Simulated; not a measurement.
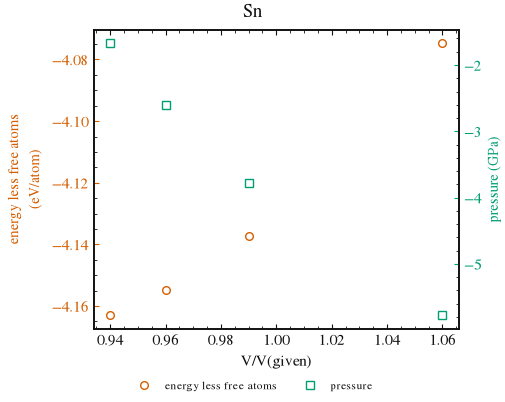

The picture above shows the energy less free atoms and pressure against V/V(given) for Sn, space group I4/mmm (No. 139).

Cell as given: a = 3.683 Å, b = 3.683 Å, c = 3.683 Å, α = 128.82°, β = 128.82°, γ = 75.31°; 1 atom.

Computed with an electronic-structure code: periodic Kohn-Sham DFT of a crystal at fixed atoms, scaled to the stated factor times the given cell; pressure positive in compression, energy less spherical unpolarised free atoms. Level: PBEsol.

```tsv
setting	value
method	all-electron LAPW
relativity	scalar
k mesh	18×18×18
occupations	Fermi–Dirac
smearing width	0.03 eV
basis error target	1 (meV/atom)
nucleus	Gaussian
```

V(given) is 29.51 Å³/atom.

The point at V/V(given) 1.04 is left out of the plot. What does the calculation give there?

```
V/V(given)  energy less free atoms (eV/atom)  pressure (GPa)
      1.04                           -4.0952          -5.278
```

Keep in mind: the volumes run don't bracket the minimum of the energy, so any equilibrium value is extrapolated; the atomic fractions, and in a volume scan the shape, are frozen while scaling, which makes layered, chain and framework solids too stiff.

Run times: 5 timed runs behind this needed 36 to 38 s of wall time each (median 37 s), on one thread of Arm Neoverse V1. Launch command: `dft run input.yaml --threads 1 --pin off --max-ram 3072MiB --backend cpu --events-out ev --progress --plain --runs-dir out`. The hosts were shared, and the program was a development build.
